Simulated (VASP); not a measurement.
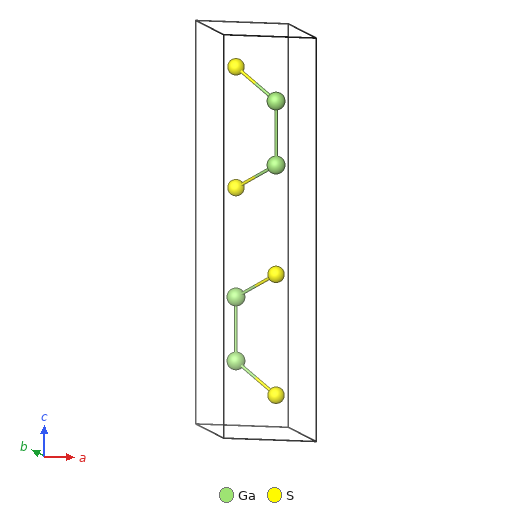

System: GaS, space group P6_3/mmc (No. 194). The picture shows the cell.

Structure:
```yaml
crystal:
  lattice:
    - [3.58809, 0.00000, 0.00000]
    - [-1.79405, 3.10738, 0.00000]
    - [0.00000, 0.00000, 15.44526]
  atoms:
    - { symbol: Ga, position: [0.33333, 0.66667, 0.17075] }
    - { symbol: Ga, position: [0.66667, 0.33333, 0.67075] }
    - { symbol: Ga, position: [0.33333, 0.66667, 0.32925] }
    - { symbol: Ga, position: [0.66667, 0.33333, 0.82925] }
    - { symbol: S, position: [0.33333, 0.66667, 0.60018] }
    - { symbol: S, position: [0.66667, 0.33333, 0.10018] }
    - { symbol: S, position: [0.33333, 0.66667, 0.89982] }
    - { symbol: S, position: [0.66667, 0.33333, 0.39982] }
```

Computed with VASP 6.6.1: plane-wave DFT, no spin polarisation; elastic constants in Voigt order on the axes of the given cell. Level: PBE with D3(BJ).

- k mesh: 9×9×2
- occupations: Gaussian
- smearing width: 0.03 eV
- potentials: VASP PAW PBE potentials, recommended
- wave cutoff: 600 eV
- read at: relaxed cell

The cell shown is the relaxed one, at which the result was read.

What does the calculation give for the Young's modulus as a function of direction in the xy, xz and yz planes?

Over all directions E runs from 30 to 103 GPa, a ratio of 3.4, a strong anisotropy. E is 103 GPa along x, 103 GPa along y and 40 GPa along z, and 35 GPa along the body diagonal x + y + z. The Hill averages are K = 36 GPa and G = 22 GPa; K/G = 1.66.

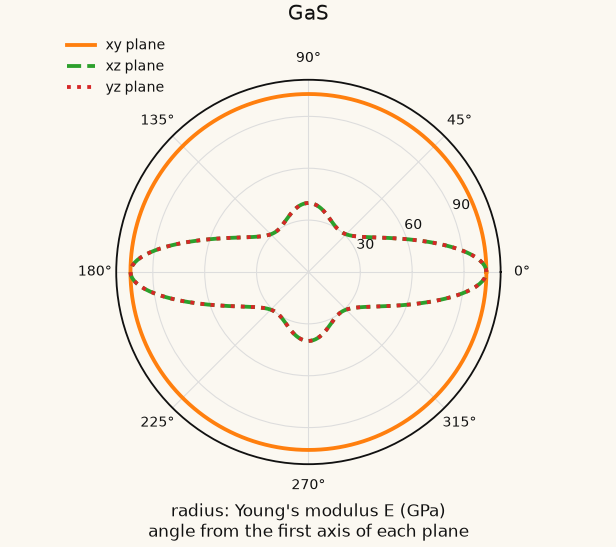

Cost: the PBE+D3(BJ) elastic-constant run behind this (8 atoms in its input) needed 89 min on 2 MPI ranks of Intel Xeon Platinum 8488C (Sapphire Rapids). Command: `mpirun -np 2 vasp_std > vasp.out`. The host was shared with other jobs, which can slow a run.
